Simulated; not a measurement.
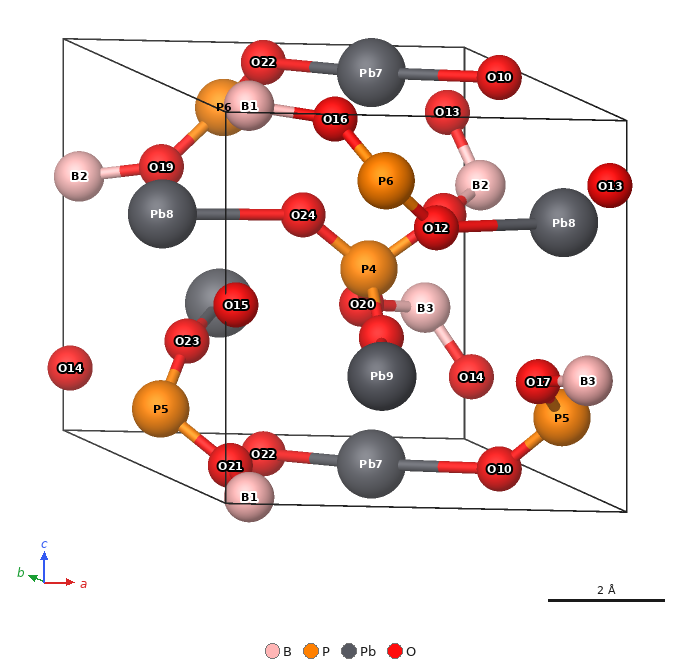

Fig. 1: The structure (ball-and-stick view of the cell of the calculation, seen slightly off an axis; atoms are numbered from 1 in the order of the input).

**PbBPO$_{5}$: field-gradient calculation (part 1 of 2)**

- system: PbBPO$_{5}$ (P3₁21, 24 atoms in the cell)
- method: DFT, PBE, plane waves, PAW, no spin polarisation

The structure derives from a Materials Project entry. Figures and captions count atoms from 1; the log counts them from 0 in places.

Output
```
Pb: output.efg is read without spin–orbit coupling, which moves field gradients at and beside such atoms by some per cent and up to a factor of two; PAW files take it under magnetization.noncollinear and magnetization.spin_orbit
Engine: dft, x86_64-unknown-linux-gnu
Pseudopotentials: kind: paw
Pseudopotential: B, paw, valence charge 3, recommended cutoff 420 eV (normal), B.paw
Pseudopotential: P, paw, valence charge 5, recommended cutoff 420 eV (normal), P.paw
Pseudopotential: Pb, paw, valence charge 14, recommended cutoff 420 eV (normal), Pb.paw
Pseudopotential: O, paw, valence charge 6, recommended cutoff 420 eV (normal), O.paw
Functional definition: PBE
  parameter kappa = 0.804
  parameter beta = 0.06672455060314922
  exchange = pbe_x(kappa = kappa, mu = beta*pi^2/3)
  correlation = pbe_c(beta = beta)
Crystal: 24 atoms, lattice volume = 295.638 Å³
Basis set: ecut = 420 eV, 5741 PW (Γ), exchange–correlation on 96×96×96 points (8 copies of the dense FFT grid, shifted against one another)
Bands: 102, of which v1, the nominal top of the filled ones, is band 78 counted from 1 (77 counted from 0)
Symmetry: 6 space group operations
Space group: P3121 (ITA 152), of the structure as read, at distance tolerance 6.7e-5 Å
k-points: 13 of 64 (time reversal used)
Non-local potential: B, projectors of the file, l = 0: 2, l = 1: 2, l = 2: 1
Non-local potential: P, projectors of the file, l = 0: 2, l = 1: 2, l = 2: 2
Non-local potential: Pb, projectors of the file, l = 0: 2, l = 1: 2, l = 2: 2, l = 3: 2
Non-local potential: O, projectors of the file, l = 0: 2, l = 1: 2, l = 2: 1
PAW form: soft (Blöchl's): semilocal exchange-correlation on the pseudo side does not see the compensation charge
PAW one-centre angular grid: B, 110 points (default); XC on 64 Gauss nodes
PAW one-centre angular grid: P, 110 points (default); XC on 64 Gauss nodes
PAW one-centre angular grid: Pb, 590 points (default); XC on 64 Gauss nodes
PAW one-centre angular grid: O, 110 points (default); XC on 64 Gauss nodes
Initial density: superposition of atomic densities (chi_scale 0, normalization cell)
Initial wavefunctions: pseudopotential atomic-orbital guess
Functional: x = pbe(κ = 0.804, μ = 0.2195149727645171), c = pbe(β = 0.06672455060314922)
SCF iter   1: F=—  HF=-46999.496144 eV  |F-HF|=—  |Δ(HF+E_count)|=         —  Δρ=1.55e-1  dr2=6.69e1  ethr=3.10e-3  ⟨swp⟩=7.3  Hψ=6275  notcnv=0  defer=24
SCF iter   2: F=—  HF=-47047.023371 eV  |F-HF|=—  |Δ(HF+E_count)|=    4.75e1  Δρ=3.25e-1  dr2=2.59e2  ethr=3.10e-3  ⟨swp⟩=6.4  Hψ=4596  notcnv=0  defer=195  recentre
SCF iter   3: F=—  HF=-46979.678154 eV  |F-HF|=—  |Δ(HF+E_count)|=    6.73e1  Δρ=2.99e-2  dr2=3.21e0  ethr=3.10e-3  ⟨swp⟩=5.1  Hψ=3933  notcnv=0  defer=199
SCF iter   4: F=—  HF=-46979.025830 eV  |F-HF|=—  |Δ(HF+E_count)|=   6.52e-1  Δρ=1.73e-2  dr2=8.02e-1  ethr=2.06e-3  ⟨swp⟩=4.5  Hψ=2621  notcnv=0  defer=196
SCF iter   5: F=—  HF=-46978.828426 eV  |F-HF|=—  |Δ(HF+E_count)|=   1.97e-1  Δρ=4.23e-3  dr2=6.60e-2  ethr=5.14e-4  ⟨swp⟩=3.0  Hψ=2445  notcnv=0  defer=196
SCF iter   6: F=—  HF=-46978.806222 eV  |F-HF|=—  |Δ(HF+E_count)|=   2.22e-2  Δρ=1.39e-3  dr2=4.74e-3  ethr=4.23e-5  ⟨swp⟩=4.2  Hψ=2825  notcnv=0  defer=196
SCF iter   7: F=—  HF=-46978.805545 eV  |F-HF|=—  |Δ(HF+E_count)|=   6.77e-4  Δρ=5.31e-4  dr2=5.49e-4  ethr=3.04e-6  ⟨swp⟩=2.5  Hψ=2173  notcnv=0  defer=196
SCF iter   8: F=—  HF=-46978.805536 eV  |F-HF|=—  |Δ(HF+E_count)|=   8.42e-6  Δρ=2.24e-4  dr2=6.64e-5  ethr=3.52e-7  ⟨swp⟩=2.2  Hψ=2074  notcnv=0  defer=196
SCF iter   9: F=—  HF=-46978.805484 eV  |F-HF|=—  |Δ(HF+E_count)|=   5.30e-5  Δρ=6.12e-5  dr2=8.07e-6  ethr=4.25e-8  ⟨swp⟩=2.0  Hψ=2050  notcnv=0  defer=196
SCF iter  10: F=—  HF=-46978.805706 eV  |F-HF|=—  |Δ(HF+E_count)|=   2.23e-4  Δρ=1.36e-5  dr2=1.98e-7  ethr=5.17e-9  ⟨swp⟩=2.0  Hψ=2037  notcnv=0  defer=196
SCF iter  11: F=—  HF=-46978.805707 eV  |F-HF|=—  |Δ(HF+E_count)|=   2.71e-7  Δρ=3.94e-6  dr2=2.57e-8  ethr=1.27e-10  ⟨swp⟩=2.0  Hψ=2032  notcnv=0  defer=196
SCF iter  12: F=-46978.805707 eV  HF=-46978.805707 eV  |F-HF|=5.82e-11  |Δ(HF+E_count)|=   1.90e-8  Δρ=6.55e-7  dr2=6.81e-10  ethr=1.00e-12  ⟨swp⟩=18.0  Hψ=10282  notcnv=0
SCF 1 converged in 12 iterations: F = -46978.805707 eV  dr2 = 6.81e-10
  greatest PAW one-centre occupation: 0.984 electrons in one spin orbital (limit 2), on the Pb atom at site 7 (counted from 0), in its partial waves of l = 2
```

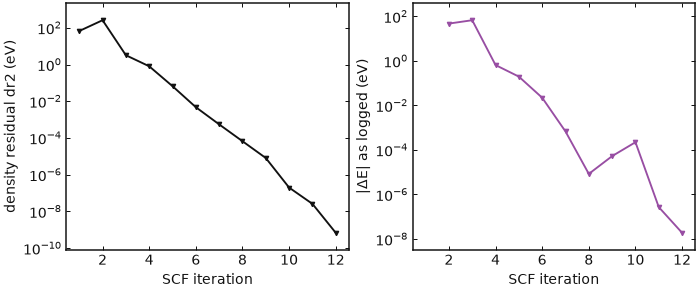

Fig. 2: Convergence of the self-consistent field: density residual dr2 and size of the energy change against the SCF iteration. The residual comes down, with one marked jump up, by a factor of about 4, at step 2.

```
SCF converged after 12 iterations
Free energy (F): -46978.805707 eV
Harris-Foulkes:  -46978.805707 eV  (|F-HF|=5.82e-11)
Internal energy: -46978.805707 eV  (E = F + TS)
E sigma→0 (E₀):  -46978.805707 eV
Fermi energy:    8.044096 eV
--- Per-component energies (eV) ---
  E_band       = -462.263909
  E_kinetic    = 3894.636174
  E_local      = -9524.207022  (includes V_loc(G=0)·N_el)
  E_nonlocal   = 1895.294623
  E_hartree    = 3472.888197
  E_xc         = -2060.285295
  E_vxc        = -2118.601324  (∫ρ·V_xc dr)
  E_paw        = -35524.609897  (= ΣΔE_a)
  E_vpaw       = -1555.201584  (= ΣTr[D̂ρ^β])
  E_aug_tail   = 0.037475  (compensation charges beyond the density's cutoff)
  E_ewald      = -9132.559962
  E_smearing   = -0.000000  (= −TS)
  E_closure    = 0.000000  (closes the sum)
  Σ components = -46978.805707   (vs F -46978.805707, Δ=0.00e0)
--- Forces (eV/Å), atoms counted from 1 ---
  atom   1  B     -0.05821701    -0.10083482     0.00000000
  atom   2  B     -0.05821701     0.10083482     0.00000000
  atom   3  B      0.11643403     0.00000000     0.00000000
  atom   4  P      0.02684195     0.04649162    -0.00000000
  atom   5  P      0.02684195    -0.04649162     0.00000000
  atom   6  P     -0.05368390    -0.00000000    -0.00000000
  atom   7  Pb     0.02783850     0.04821769     0.00000000
  atom   8  Pb     0.02783850    -0.04821769    -0.00000000
  atom   9  Pb    -0.05567699    -0.00000000     0.00000000
  atom  10  O     -0.02918078     0.01127332    -0.05891181
  atom  11  O      0.00482741    -0.03090796    -0.05891181
  atom  12  O      0.02435337     0.01963464    -0.05891181
  atom  13  O      0.02649276     0.00000000     0.00000000
  atom  14  O     -0.01324638     0.02294341     0.00000000
  atom  15  O     -0.01324638    -0.02294341     0.00000000
  atom  16  O     -0.04045095     0.06723312     0.05030591
  atom  17  O     -0.03800011    -0.06864811     0.05030591
  atom  18  O      0.07845107     0.00141499     0.05030591
  atom  19  O     -0.04045095    -0.06723312    -0.05030591
  atom  20  O     -0.03800011     0.06864811    -0.05030591
  atom  21  O      0.07845107    -0.00141499    -0.05030591
  atom  22  O      0.02435337    -0.01963464     0.05891181
  atom  23  O      0.00482741     0.03090796     0.05891181
  atom  24  O     -0.02918078    -0.01127332     0.05891181
  max |Σ_I F_I| component: 3.30e-17 eV/Å
--- Stress (GPa, compression-positive) ---
        0.201234      -0.000000       0.000000
        0.000000       0.201234      -0.000000
        0.000000      -0.000000       0.298797
  P = ⅓ Tr σ = 0.2338 GPa (2.338 kbar)
--- PAW observables at the nuclei: V_zz in 10²¹ V/m², potentials from the cell's mean, atoms counted from 1 ---
  atom   1  B  V_zz =    -0.764144   η = 0.8305   by run symmetry: allowed   C_q = -0.7500 MHz
            electrostatic potential = -322.786675 V   contact ρ = 485.467144 e/Å³
  atom   2  B  V_zz =    -0.764144   η = 0.8305   by run symmetry: allowed   C_q = -0.7500 MHz
            electrostatic potential = -322.786675 V   contact ρ = 485.467144 e/Å³
  atom   3  B  V_zz =    -0.764144   η = 0.8305   by run symmetry: allowed   C_q = -0.7500 MHz
            electrostatic potential = -322.786675 V   contact ρ = 485.467143 e/Å³
  atom   4  P  V_zz =    +5.002219   η = 0.8636   by run symmetry: allowed
            electrostatic potential = -1491.388954 V   contact ρ = 16008.152393 e/Å³
  atom   5  P  V_zz =    +5.002219   η = 0.8636   by run symmetry: allowed
            electrostatic potential = -1491.388954 V   contact ρ = 16008.152393 e/Å³
  atom   6  P  V_zz =    +5.002219   η = 0.8636   by run symmetry: allowed
            electrostatic potential = -1491.388954 V   contact ρ = 16008.152393 e/Å³
  atom   7  Pb V_zz =   -14.075335   η = 0.2001   by run symmetry: allowed
            electrostatic potential = -17475.840648 V   contact ρ = 16532938.277622 e/Å³
  atom   8  Pb V_zz =   -14.075335   η = 0.2001   by run symmetry: allowed
            electrostatic potential = -17475.840648 V   contact ρ = 16532938.277622 e/Å³
  atom   9  Pb V_zz =   -14.075335   η = 0.2001   by run symmetry: allowed
            electrostatic potential = -17475.840648 V   contact ρ = 16532938.277525 e/Å³
  atom  10  O  V_zz =    +8.716629   η = 0.2580   by run symmetry: allowed   C_q = -5.3914 MHz
            electrostatic potential = -623.420467 V   contact ρ = 2157.384255 e/Å³
  atom  11  O  V_zz =    +8.716629   η = 0.2580   by run symmetry: allowed   C_q = -5.3914 MHz
            electrostatic potential = -623.420467 V   contact ρ = 2157.384255 e/Å³
  atom  12  O  V_zz =    +8.716629   η = 0.2580   by run symmetry: allowed   C_q = -5.3914 MHz
            electrostatic potential = -623.420467 V   contact ρ = 2157.384255 e/Å³
  atom  13  O  V_zz =    +9.549457   η = 0.4139   by run symmetry: allowed   C_q = -5.9065 MHz
            electrostatic potential = -623.064415 V   contact ρ = 2154.507172 e/Å³
  atom  14  O  V_zz =    +9.549457   η = 0.4139   by run symmetry: allowed   C_q = -5.9065 MHz
            electrostatic potential = -623.064415 V   contact ρ = 2154.507172 e/Å³
  atom  15  O  V_zz =    +9.549457   η = 0.4139   by run symmetry: allowed   C_q = -5.9065 MHz
            electrostatic potential = -623.064415 V   contact ρ = 2154.507172 e/Å³
  atom  16  O  V_zz =   +10.678658   η = 0.6015   by run symmetry: allowed   C_q = -6.6050 MHz
            electrostatic potential = -622.280722 V   contact ρ = 2155.467986 e/Å³
  atom  17  O  V_zz =   +10.678658   η = 0.6015   by run symmetry: allowed   C_q = -6.6050 MHz
            electrostatic potential = -622.280722 V   contact ρ = 2155.467986 e/Å³
  atom  18  O  V_zz =   +10.678658   η = 0.6015   by run symmetry: allowed   C_q = -6.6050 MHz
            electrostatic potential = -622.280722 V   contact ρ = 2155.467986 e/Å³
  atom  19  O  V_zz =   +10.678658   η = 0.6015   by run symmetry: allowed   C_q = -6.6050 MHz
            electrostatic potential = -622.280722 V   contact ρ = 2155.467986 e/Å³
  atom  20  O  V_zz =   +10.678658   η = 0.6015   by run symmetry: allowed   C_q = -6.6050 MHz
            electrostatic potential = -622.280722 V   contact ρ = 2155.467986 e/Å³
  atom  21  O  V_zz =   +10.678658   η = 0.6015   by run symmetry: allowed   C_q = -6.6050 MHz
            electrostatic potential = -622.280722 V   contact ρ = 2155.467986 e/Å³
  atom  22  O  V_zz =    +8.716629   η = 0.2580   by run symmetry: allowed   C_q = -5.3914 MHz
            electrostatic potential = -623.420467 V   contact ρ = 2157.384255 e/Å³
  atom  23  O  V_zz =    +8.716629   η = 0.2580   by run symmetry: allowed   C_q = -5.3914 MHz
            electrostatic potential = -623.420467 V   contact ρ = 2157.384255 e/Å³
  atom  24  O  V_zz =    +8.716629   η = 0.2580   by run symmetry: allowed   C_q = -5.3914 MHz
            electrostatic potential = -623.420467 V   contact ρ = 2157.384255 e/Å³
--- Band table (eV; the first three rows and the last of 13) ---
```

The run behind this (24 atoms in its input) needed 62 s of wall time on one thread of Intel Xeon Platinum 8488C (Sapphire Rapids). Command: `dft run input.yaml --threads 1 --pin off --max-ram 2560MiB --backend cpu --events-out ev --progress --plain --runs-dir out`. The host was shared, and the program was a development build.
